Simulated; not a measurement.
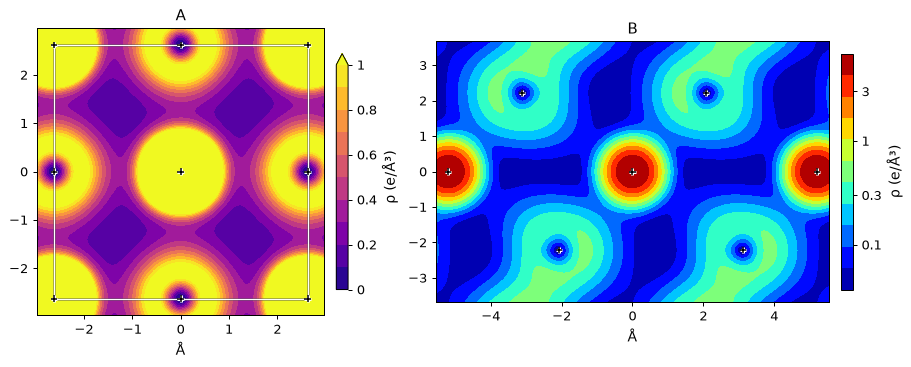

The valence charge density (pseudo) of 2 systems, each on a plane through atoms (crosses mark nuclei in the plane).

Method: Kohn-Sham DFT of a periodic cell, LDA, built-in PAW.

System 1: ZrS, the (010) plane of the conventional cell. Space group Fm-3m; computed pressure about −9 GPa in this cell.

```
CELL_PARAMETERS angstrom
5.25000 0.00000 0.00000
0.00000 5.25000 0.00000
0.00000 0.00000 5.25000
ATOMIC_POSITIONS crystal
Zr 0.00000 0.00000 0.00000
Zr 0.50000 0.50000 0.00000
Zr 0.50000 0.00000 0.50000
Zr 0.00000 0.50000 0.50000
S 0.50000 0.00000 0.00000
S 0.00000 0.50000 0.00000
S 0.00000 0.00000 0.50000
S 0.50000 0.50000 0.50000
```

System 2: CaSi$_{2}$, the (110) plane of the conventional cell. Space group P-3m1; not relaxed (largest force 0.8 eV/Å); computed pressure about −5 GPa in this cell.

```
Ca Si
1.0
     3.85000    0.00000    0.00000
    -1.92500    3.33420    0.00000
     0.00000    0.00000    5.20000
Ca Si
1 2
Direct
  0.00000 0.00000 0.00000
  0.66667 0.33333 0.60000
  0.33333 0.66667 0.40000
```

Match each panel to its system.

Panel A is system 1, ZrS: the plane holds Zr and S. Zr–S (2.62 Å): ρ is about 0.34 e/Å³ halfway. Panel B is system 2, CaSi$_{2}$: the plane holds Ca and Si. Ca–Si (3.04 Å): the density is about 0.14 e/Å³ at the midpoint.

Timing: of two timed runs behind this (LDA band structure; inputs of 2 to 3 atoms), the shorter needed 1.3 s of wall time and the longer 1.5 s, on 2 threads of Intel Xeon 6975P-C (Granite Rapids). Launch command: `dft run input.yaml --threads 2 --pin off --max-ram 5632MiB --backend cpu --events-out ev --progress --plain --runs-dir out`. The hosts were shared with other jobs. The program was a development build.
